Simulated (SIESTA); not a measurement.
## SrHI: 7 runs along one coordinate

System: SrHI (6 atoms in the cell).
Method: Kohn-Sham DFT of a periodic cell, LDA, PseudoDojo 0.4 standard, converted to PSML, no spin polarisation (SIESTA 5.4.2).

The 7 runs differ only in the geometry, by an even scaling of the cell at fixed fractional positions. The structure derives from an entry of the Crystallography Open Database.

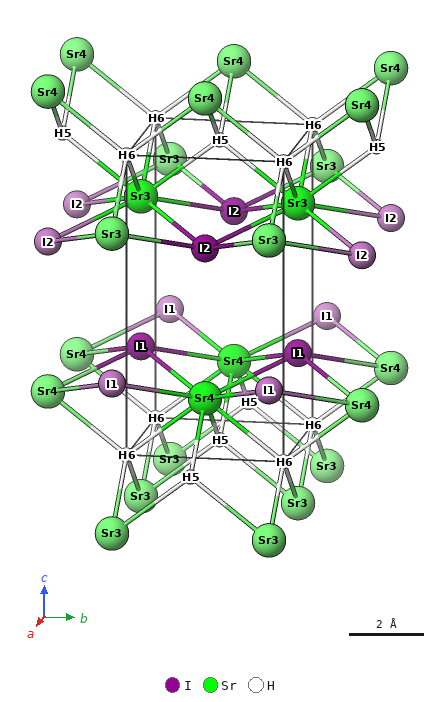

Figure 1. The structure of run 4 (ball-and-stick view of the cell of the calculation, seen slightly off an axis; neighbours outside the cell are drawn fainter; atoms are numbered from 1 in the order of the input). An atom can appear more than once, as a periodic image.

## Input of run 4
```
SystemName                      SrHI
SystemLabel                     SrHI
NumberOfSpecies                 3
NumberOfAtoms                   6
%block ChemicalSpeciesLabel
  1  53 I
  2  38 Sr
  3   1 H
%endblock ChemicalSpeciesLabel

LatticeConstant                 1.0 Ang
%block LatticeVectors
     4.3710000000     0.0000000000     0.0000000000
     0.0000000000     4.3710000000     0.0000000000
     0.0000000000     0.0000000000     8.4500000000
%endblock LatticeVectors
AtomicCoordinatesFormat         Fractional
%block AtomicCoordinatesAndAtomicSpecies
     0.5000000000     0.0000000000     0.3000000000  1  I
     0.0000000000     0.5000000000     0.7000000000  1  I
     0.5000000000     0.0000000000     0.8000000000  2  Sr
     0.0000000000     0.5000000000     0.2000000000  2  Sr
     0.5000000000     0.5000000000     0.0000000000  3  H
     0.0000000000     0.0000000000     0.0000000000  3  H
%endblock AtomicCoordinatesAndAtomicSpecies

%block kgrid.MonkhorstPack
    4   0   0  0.0
    0   4   0  0.0
    0   0   2  0.0
%endblock kgrid.MonkhorstPack
XC.Functional                   LDA
XC.Authors                      PW92
PAO.BasisSize                   DZP
PAO.EnergyShift                 0.003 Ry
Mesh.Cutoff                     500 Ry
OccupationFunction              FD
ElectronicTemperature           0.05 eV
MaxSCFIterations                120
SCF.MustConverge                false
SCF.Mixer.Method                Pulay
SCF.Mixer.Weight                0.25
SCF.Mixer.History               8
SCF.DM.Tolerance                5.0e-05
SCF.H.Tolerance                 1.0e-03 eV
WriteForces                     true
Charge.Mulliken                 end
%block PAO.Basis
  Sr 5
  n=4 0 2
    3.905 0.000
  n=5 0 2
    9.500 0.000
  n=4 1 2
    4.631 0.000
  n=5 1 1
    9.500
  n=4 2 1
    7.000
%endblock PAO.Basis
```

Command:
```bash
siesta SrHI.fdf > SrHI.out 2>&1
```

Run 2 differs from it as follows:
```diff
-     4.3710000000     0.0000000000     0.0000000000
-     0.0000000000     4.3710000000     0.0000000000
-     0.0000000000     0.0000000000     8.4500000000
+     4.3119251908     0.0000000000     0.0000000000
+     0.0000000000     4.3119251908     0.0000000000
+     0.0000000000     0.0000000000     8.3357968112
```

## Results, with one run withheld

```csv
run,volume per atom (Å³),"free energy per atom, from the lowest run given (meV)",pressure (GPa),gap on the mesh (eV)
1,25.293,0.00,0.45,1.81
2,25.831,?,?,?
3,26.369,1.98,−0.97,1.95
4,26.907,6.28,−1.57,2.02
5,27.445,12.48,−2.11,2.08
6,27.983,20.39,−2.58,2.14
7,28.522,29.81,−3.01,2.16
```

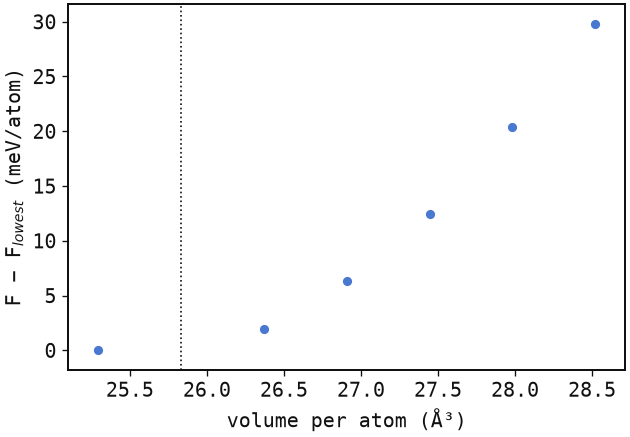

Figure 2. Free energy per atom of the runs given; the dotted line marks run 2.

Estimate the energy of run 2 from the others.

A cubic polynomial in V^(−2/3) (the Birch–Murnaghan form), fitted to the 6 runs given, misses them by at most 0.01 meV per atom. With x = V^(−2/3) − 0.11097 Å⁻², it reads F = 7.7707 − 3936.3 x + 4.6916e+05 x² + 8.6819e+05 x³ (meV per atom). At run 2 it gives −0.20 meV per atom, and the run itself gives −0.20. The slope of the fit gives a pressure −dF/dV of −0.31 GPa there, and the run prints −0.30 GPa. The fit has its minimum at 25.603 Å³ per atom, where V d²F/dV² gives 35.4 GPa. Cell shape and fractional positions are held, so this is the stiffness under even scaling; the relaxed bulk modulus wasn't computed and can be far lower in a crystal of layers, chains or molecules like this one. The gap on the mesh goes, without turning, from 1.81 eV in run 1 to 2.16 eV in run 7; run 2 has 1.88 eV. These are gaps of this functional on this mesh, which can miss the band edges; they aren't the measured gap.

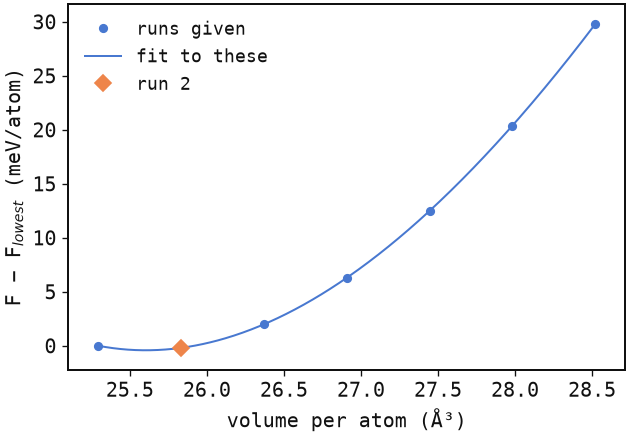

Figure 3. The fit and the withheld run.

## Some lines of the output (run 2)
```
[...]
outcell: Cell volume (Ang**3)        :    154.9850
stepf: Fermi-Dirac step function
siesta: Etot    =     -2608.277516
siesta: FreeEng =     -2608.277516
        iscf     Eharris(eV)        E_KS(eV)     FreeEng(eV)     dDmax    Ef(eV) dHmax(eV)
siesta: E_KS(eV) =            -2610.1581
siesta: E_KS - E_eggbox =     -2610.1581
siesta: Etot    =     -2610.158083
siesta: FreeEng =     -2610.158083
siesta:         Fermi =      -4.987623
siesta: Cell volume =        154.984960 Ang**3
    Orbital volume contribution        =           6.304955 eV
```

Notes: Points of doubt noted for this run: mulliken charges of long orbitals. With a small basis of atomic orbitals these values can differ much from converged plane-wave results.

Cost: 7 timed runs behind this (LDA single point; inputs of 6 atoms) took 35 to 44 s of wall time each (median 40 s), on one thread of Arm Neoverse V1. Launch command of the longest: `siesta < SrHI.fdf > SrHI.out 2>&1`. The hosts were shared, so the times are rough.
